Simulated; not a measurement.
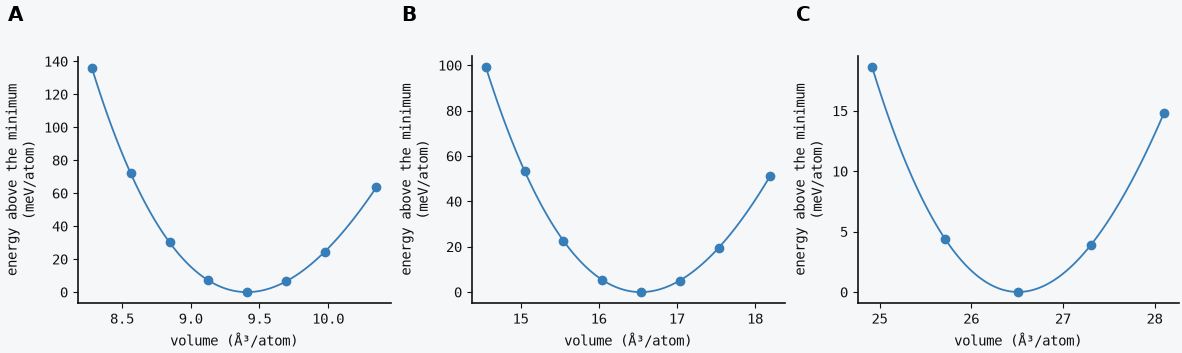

Each panel shows the energy above the minimum against volume for one of these solids: Sn, I4/mmm (No. 139); Ti, Im-3m (No. 229); TiO, P-6m2 (No. 187).

Method: third-order Birch-Murnaghan fit to density functional energies at scaled volumes of the given relaxed cell, shape and atoms relaxed at each volume (as far as symmetry leaves them free); energies count from the fitted minimum; plane waves with PAW datasets, Γ-centred k mesh. Level: PBEsol, no spin polarisation.

Match the panels to the solids.

A is TiO (energy above the minimum from 0.0 meV/atom to 136.0 meV/atom, V0 9.41 Å³/atom, B0 256 GPa); B is Ti (energy above the minimum from 0.0 meV/atom to 99.1 meV/atom, V0 16.54 Å³/atom, B0 113 GPa); C is Sn (energy above the minimum from 0.0 meV/atom to 18.6 meV/atom, V0 26.51 Å³/atom, B0 55.5 GPa).

For TiO, limits of the calculation: no spin polarisation, a magnetic state may lie lower.

Cost: 21 of the runs behind this took 0.76 to 27 s of wall time each (median 13 s), on one thread of various AMD EPYC, Arm Neoverse and Intel Xeon processors. The hosts were shared, and the program was a development build.
